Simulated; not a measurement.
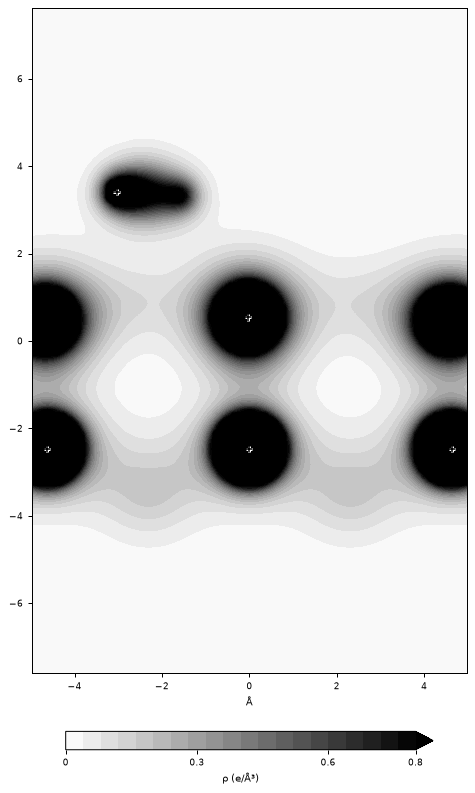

The valence charge density (pseudo) on a plane through atoms (crosses mark nuclei in the plane).

All numbers below come from an electronic-structure code, DFT PBE+D3(BJ), scalar-relativistic, plane waves, PAW.

Candidates:
A. In8Sb8H2O (slab), a = 9.26 Å, b = 9.26 Å, c = 23.33 Å, α = 90.00°, β = 90.00°, γ = 120.00°. 
B. InSb (slab), a = 9.26 Å, b = 9.26 Å, c = 23.33 Å, α = 90.00°, β = 90.00°, γ = 120.00°. 

> Which system is this?

Candidate A: In8Sb8H2O on the (010) plane of the calculation cell, a cut from vacuum to vacuum, which holds In, Sb and H.

Of two timed runs behind this (PBE+D3(BJ) single point; inputs of 16 to 19 atoms), the shorter took 34 s of wall time and the longer 39 s, on 4 threads of Arm Neoverse V2. The hosts were shared, and the program was a development build.
